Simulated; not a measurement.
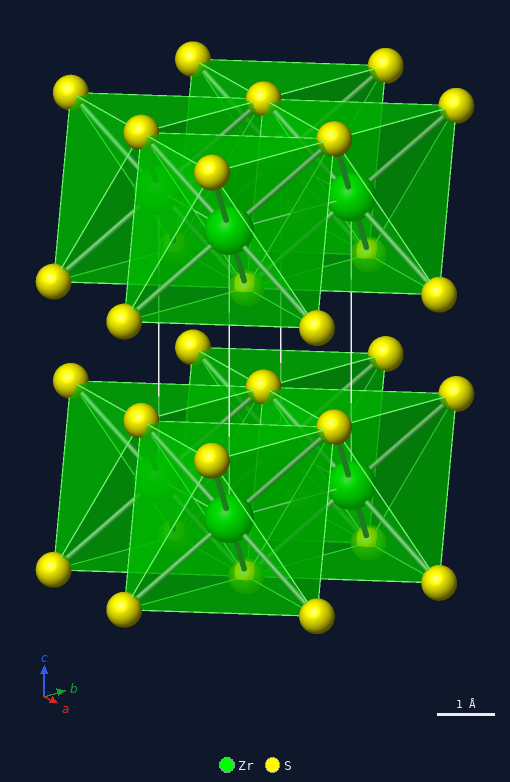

**Figure 1.** The input geometry (polyhedral view of the cell of the calculation, seen slightly off an axis; polyhedra are completed across the faces of the cell).

## Run report: ZrS$_{2}$, phonon calculation

- system: ZrS$_{2}$ (P-3m1, 3 atoms in the cell)
- method: DFT PBE+D3(BJ), scalar-relativistic, plane waves, PAW, no spin polarisation

The structure derives from an entry of the Crystallography Open Database. It belongs to a series of runs on one base structure; here: zone-centre phonons at 12 GPa.

The program's output:
```
Engine: dft, x86_64-unknown-linux-gnu
Pseudopotentials: kind: paw
Pseudopotential: Zr, paw, valence charge 12, recommended cutoff 420 eV (normal), Zr.paw
Pseudopotential: S, paw, valence charge 6, recommended cutoff 420 eV (normal), S.paw
Functional definition: PBE
  parameter kappa = 0.804
  parameter beta = 0.06672455060314922
  exchange = pbe_x(kappa = kappa, mu = beta*pi^2/3)
  correlation = pbe_c(beta = beta)
Crystal: 3 atoms, lattice volume = 54.517 Å³
Basis set: ecut = 420 eV, 1091 PW (Γ), exchange–correlation on 48×48×72 points (8 copies of the dense FFT grid, shifted against one another)
Bands: 16, of which v1, the nominal top of the filled ones, is band 12 counted from 1 (11 counted from 0)
Symmetry: 12 space group operations
k-points: 320 of 1152 (irreducible under 2 space group operations, time reversal used)
Non-local potential: Zr, projectors of the file, l = 0: 3, l = 1: 2, l = 2: 2, l = 3: 2
Non-local potential: S, projectors of the file, l = 0: 2, l = 1: 2, l = 2: 2
PAW form: soft (Blöchl's): semilocal exchange-correlation on the pseudo side does not see the compensation charge
PAW one-centre angular grid: Zr, 590 points (default); XC on 64 Gauss nodes
PAW one-centre angular grid: S, 110 points (default); XC on 64 Gauss nodes
Initial density: superposition of atomic densities (neutral atoms: chi_scale 0, normalization atom), corrected by the library's trained network
Initial wavefunctions: pseudopotential atomic-orbital guess
Functional: x = pbe(κ = 0.804, μ = 0.2195149727645171), c = pbe(β = 0.06672455060314922)
SCF iter   1: F=—  HF=-5993.348212 eV  |F-HF|=—  |Δ(HF+E_count)|=         —  Δρ=2.26e-3  dr2=2.81e-3  ethr=1.77e-3  ⟨swp⟩=5.1  Hψ=27810  notcnv=0
preconditioner: auto → none  [metal: Δε(μ)=0.185 eV  Ē_g=8.456 eV  σ=0.150 eV  W_gap=0.30  n_scr=8 (ndim 8)  ℏωp=20.1 eV  f_vac=0.000  D(μ)=0.27/eV (n_scr^D=0)  sad-step TF]
SCF iter   2: F=—  HF=-5993.346073 eV  |F-HF|=—  |Δ(HF+E_count)|=   2.14e-3  Δρ=1.23e-3  dr2=1.04e-3  ethr=1.17e-5  ⟨swp⟩=2.0  Hψ=9456  notcnv=0
SCF iter   3: F=—  HF=-5993.346182 eV  |F-HF|=—  |Δ(HF+E_count)|=   1.09e-4  Δρ=4.48e-4  dr2=4.07e-4  ethr=4.34e-6  ⟨swp⟩=2.5  Hψ=8744  notcnv=0
SCF iter   4: F=—  HF=-5993.346096 eV  |F-HF|=—  |Δ(HF+E_count)|=   8.62e-5  Δρ=1.03e-4  dr2=6.67e-6  ethr=1.70e-6  ⟨swp⟩=2.0  Hψ=6929  notcnv=0
SCF iter   5: F=—  HF=-5993.346098 eV  |F-HF|=—  |Δ(HF+E_count)|=   2.32e-6  Δρ=2.26e-5  dr2=2.14e-7  ethr=2.78e-8  ⟨swp⟩=2.2  Hψ=8066  notcnv=0
SCF iter   6: F=—  HF=-5993.346098 eV  |F-HF|=—  |Δ(HF+E_count)|=   2.81e-7  Δρ=5.99e-6  dr2=5.70e-8  ethr=8.91e-10  ⟨swp⟩=2.0  Hψ=7718  notcnv=0
SCF iter   7: F=—  HF=-5993.346098 eV  |F-HF|=—  |Δ(HF+E_count)|=   9.50e-9  Δρ=1.15e-6  dr2=1.88e-9  ethr=2.38e-10  ⟨swp⟩=2.5  Hψ=6879  notcnv=0
SCF iter   8: F=—  HF=-5993.346098 eV  |F-HF|=—  |Δ(HF+E_count)|=  2.07e-10  Δρ=2.00e-7  dr2=5.02e-11  ethr=7.85e-12  ⟨swp⟩=2.4  Hψ=7252  notcnv=0
SCF iter   9: F=-5993.346098 eV  HF=-5993.346098 eV  |F-HF|=1.82e-12  |Δ(HF+E_count)|=  3.64e-12  Δρ=2.92e-8  dr2=9.71e-13  ethr=1.00e-12  ⟨swp⟩=5.8  Hψ=22324  notcnv=0
SCF 1 converged in 9 iterations: F = -5993.346098 eV  dr2 = 9.71e-13
  greatest PAW one-centre occupation: 0.995 electrons in one spin orbital (limit 2), on the Zr atom at site 0 (counted from 0), in its partial waves of l = 0
```

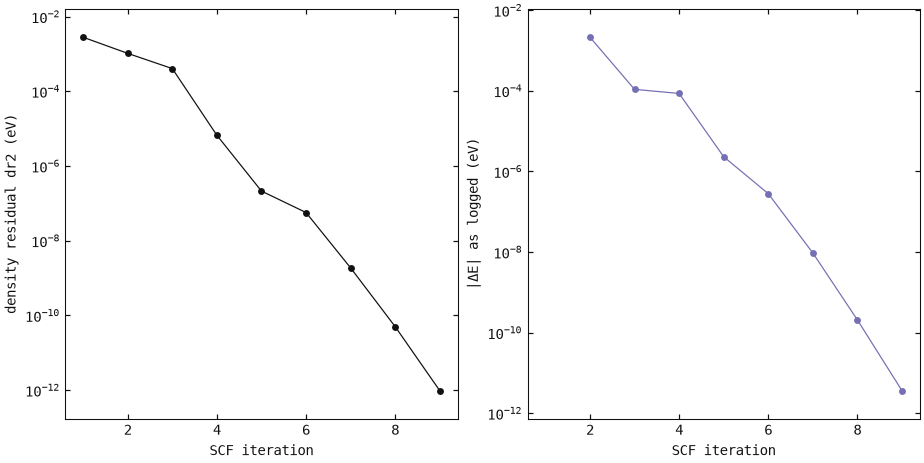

**Figure 2.** Convergence of the self-consistent field: density residual dr2 and size of the energy change against the SCF iteration. The residual falls at every step.

```
DFPT response loops at Γ: preconditioner auto → Kerker (q_TF=auto, 2.380 Å⁻¹) (partly filled bands, converged f_vac=0.000); β = 1.00, the filter's whole step (`scf.mixing.beta` (0.50) is not read by the response loops under this deck's `scf.mixing.preconditioner`; to damp them name `kerker` or `kerker_dos`, under which they read `scf.mixing.beta`, and type it under 1.00, their step now; both keys bind the ground state too); Broyden in place of MSR1
SCF converged after 9 iterations
Free energy (F): -5993.346098 eV
Harris-Foulkes:  -5993.346098 eV  (|F-HF|=1.82e-12)
Internal energy: -5993.321775 eV  (E = F + TS)
E sigma→0 (E₀):  -5993.333937 eV
Entropy (-TS):   -0.024323 eV (-8.108 meV/atom)
Fermi energy:    10.752860 eV
--- Per-component energies (eV) ---
  E_band       = -88.951468
  E_kinetic    = 555.372285
  E_local      = -978.931057  (includes V_loc(G=0)·N_el)
  E_nonlocal   = 135.459991
  E_hartree    = 330.079790
  E_xc         = -359.996430
  E_vxc        = -371.278883  (∫ρ·V_xc dr)
  E_paw        = -4154.316333  (= ΣΔE_a)
  E_vpaw       = -89.733390  (= ΣTr[D̂ρ^β])
  E_aug_tail   = 0.000026  (compensation charges beyond the density's cutoff)
  E_ewald      = -1519.660579
  E_disp       = -1.329468  (pairwise vdW)
  E_smearing   = -0.024323  (= −TS)
  E_closure    = 0.000000  (closes the sum)
  Σ components = -5993.346098   (vs F -5993.346098, Δ=0.00e0)
--- Band table (eV; the first three rows and the last of 320) ---
  k-point 0: bands = ["-38.1579", "-16.3438", "-16.0777", "-16.0777", "-3.4107", "-0.8193", "4.7410", "7.5005", "7.5005", "10.5167", "10.5167", "11.1331", "12.1258", "12.1258", "12.4216", "14.8130"]
  k-point 1: bands = ["-38.1579", "-16.3447", "-16.0777", "-16.0777", "-3.3381", "-0.9696", "4.9612", "7.5255", "7.5255", "10.4187", "10.4187", "10.6086", "12.1045", "12.1045", "12.6699", "14.9903"]
  k-point 2: bands = ["-38.1579", "-16.3469", "-16.0777", "-16.0777", "-3.1255", "-1.3535", "5.5558", "7.5902", "7.5902", "9.6138", "10.1962", "10.1962", "12.0502", "12.0502", "12.9264", "15.4381"]
  k-point 319: bands = ["-38.1157", "-16.4611", "-16.2780", "-16.2288", "-1.8392", "-1.1766", "5.7590", "5.7926", "7.4462", "8.0496", "8.6266", "8.8440", "12.5243", "12.6370", "14.6396", "15.8725"]
--- Phonons (Γ-DFPT): 4 representative perturbations + reference, on 320 of 1152 k-points (Σ response iterations 12) ---
  k mesh reduced under 2 symmetry operations, with k and −k counted as one. Each operation leaves every solved perturbation unchanged. A smaller set is not used because it would not reduce the number of displacements times k-points to solve
  ASR residual: 2.475e-4 → 0.000e0 eV/Å²; symmetrization residual: 3.557e-6 eV/Å²
  pairwise dispersion correction: d3bj (s6 = 1.0, s8 = 0.7875, a1 = 0.4289, a2_bohr = 4.4407), with the weights of each atom's references fixed at the reference crystal's, and the forces and stress that the weights' published response gives there kept as a pressure on the atom's counted neighbours (hamiltonian.dispersion)
  ASR residual per site (eV/Å²): 2.48e-4 2.55e-5 2.55e-5
  Γ frequencies (cm⁻¹): 0.00 0.00 0.00 199.11 199.11 267.56 267.56 368.72 376.53
  non-analytic LO–TO correction: not included (Born effective charges unavailable; polar crystals: no LO–TO splitting at Γ)
```

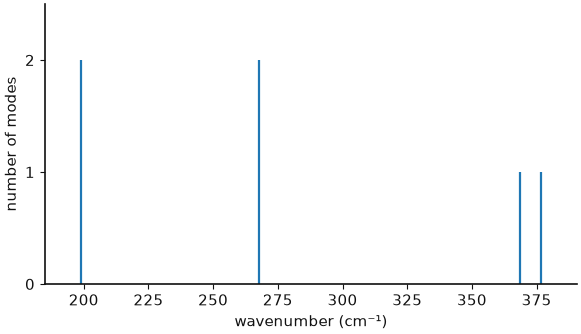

**Figure 3.** Optical phonons at the zone centre (no LO–TO term); neighbouring modes closer than 3 cm⁻¹ are counted in one stick. 6 modes from 199 to 377 cm⁻¹, none imaginary.

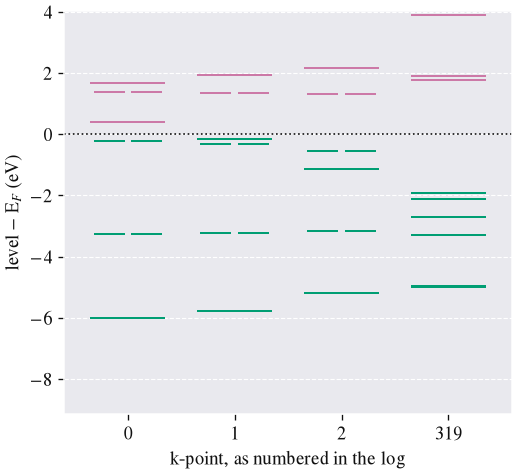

**Figure 4.** Kohn–Sham levels near the Fermi level (dotted) at the few k-points that the log prints; levels within 0.02 eV of each other stand side by side. The system is metallic on the full mesh.

The run was set up as follows.

Input:
```yaml
crystal:
  lattice:
    - [3.4639878992, 0.0, 0.0]
    - [-1.7319939496, 2.9999015191, 0.0]
    - [0.0, 0.0, 5.246289373]
  atoms:
    - { symbol: Zr, position: [0.0, 0.0, 0.0] }
    - { symbol: S, position: [0.3333333333, 0.6666666667, 0.2854004613] }
    - { symbol: S, position: [0.6666666667, 0.3333333333, 0.7145995387] }
basis:
  ecutwfc: 420
kpoints:
  mp_grid: { grid: [12, 12, 8] }
hamiltonian:
  xc: pbe
  dispersion: d3bj
scf:
  occupations: { method: fermi_dirac, width: 0.15 }
output:
  eigenvalues: true
phonons:
  method: dfpt
  eigenvectors: true
```

Run as:
```bash
dft run input.yaml --threads 1 --pin off --max-ram 3072MiB --backend cpu --events-out ev --progress --plain --runs-dir out
```

Key numbers:

```csv
quantity,value
outcome,converged
space group (tolerance 0.01 Å),P-3m1 (164)
electrons treated,24
free energy,−5993.3461 eV
Fermi energy,10.753 eV
gap on the k-point mesh,none (metallic)
hardware,"1 thread of Intel Xeon @ 2.50GHz (Skylake/Cascade Lake), 32 GiB of memory available, shared host"
wall time,1.7 min
peak memory,1.2 GiB
```

Remarks:

Results are sensitive to the k-point mesh.
